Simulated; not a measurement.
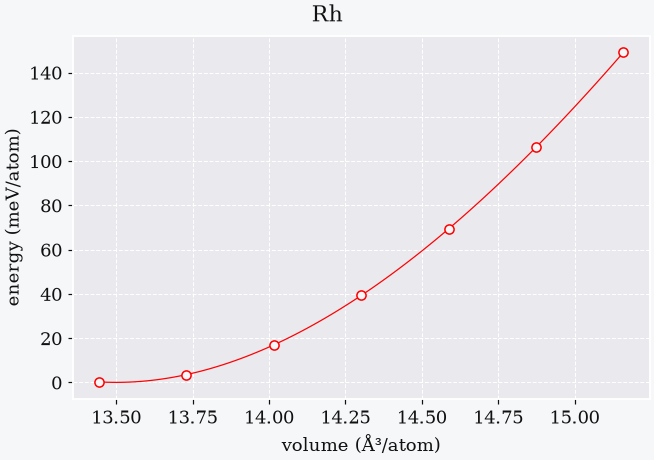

Plotted: energy against volume for Rh, space group P6_3/mmc (No. 194).

The given structure:
```yaml
crystal:
  lattice:
    - [2.73098, 0.00000, 0.00000]
    - [-1.36549, 2.36510, 0.00000]
    - [0.00000, 0.00000, 4.42849]
  atoms:
    - { symbol: Rh, position: [0.33333, 0.66667, 0.25000] }
    - { symbol: Rh, position: [0.66667, 0.33333, 0.75000] }
```

Method: plane-wave DFT, no spin polarisation; energies at scaled volumes of the given cell, shape and fractions fixed, counted from the fit's minimum, third-order Birch-Murnaghan fit. Level: PBE0.

- k mesh: 6×6×4
- occupations: Fermi–Dirac
- smearing width: 0.05 eV
- potentials: built-in PAW
- wave cutoff: 420 eV
- density cutoff: 1680 eV

This calculation gives: equilibrium volume 13.50 Å³/atom and bulk modulus 298 GPa.

Now the level changes from PBE0 to r2SCAN. The second calculation uses wave cutoff 500.0 eV and k mesh 11×11×6. Predict the effect.

The equilibrium volume rises from 13.50 to 13.77 Å³/atom (+2.0 %) and the bulk modulus falls from 298 to 280 GPa (−6.0 %).

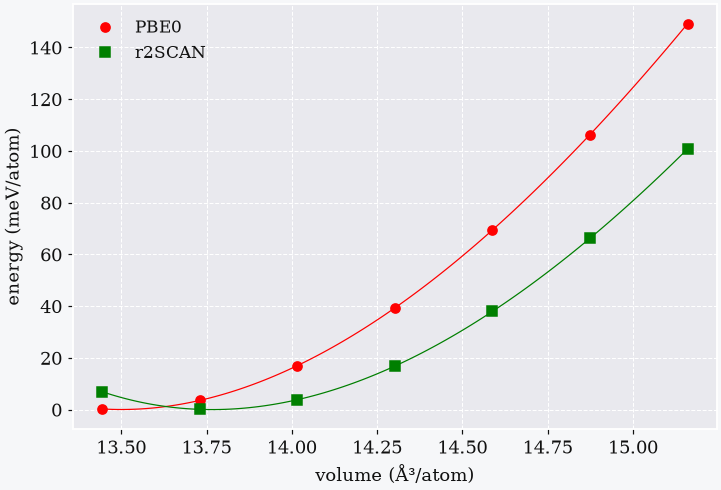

The two results together.

For PBE0, limits of the calculation: coarse k mesh; the atomic fractions, and in a volume scan the shape, are frozen while scaling, which makes layered, chain and framework solids too stiff.

For r2SCAN, limits of the calculation: the atomic fractions, and in a volume scan the shape, are frozen while scaling, which makes layered, chain and framework solids too stiff.

V0 and the bulk modulus come from third-order Birch–Murnaghan fits.

Wall times with 2 atoms in the input: r2SCAN single point (7 runs), 3.1 to 5 s each on one thread; PBE0 single point (7 runs), 12 to 14 s each on 2 threads; r2SCAN equation of state, 27 s on one thread; PBE0 equation of state, 92 s on 2 threads. They ran on Arm Neoverse V1 or Intel Xeon at 2.3 GHz. This isn't a like-for-like benchmark. The hosts were shared with other jobs. The program was a development build.
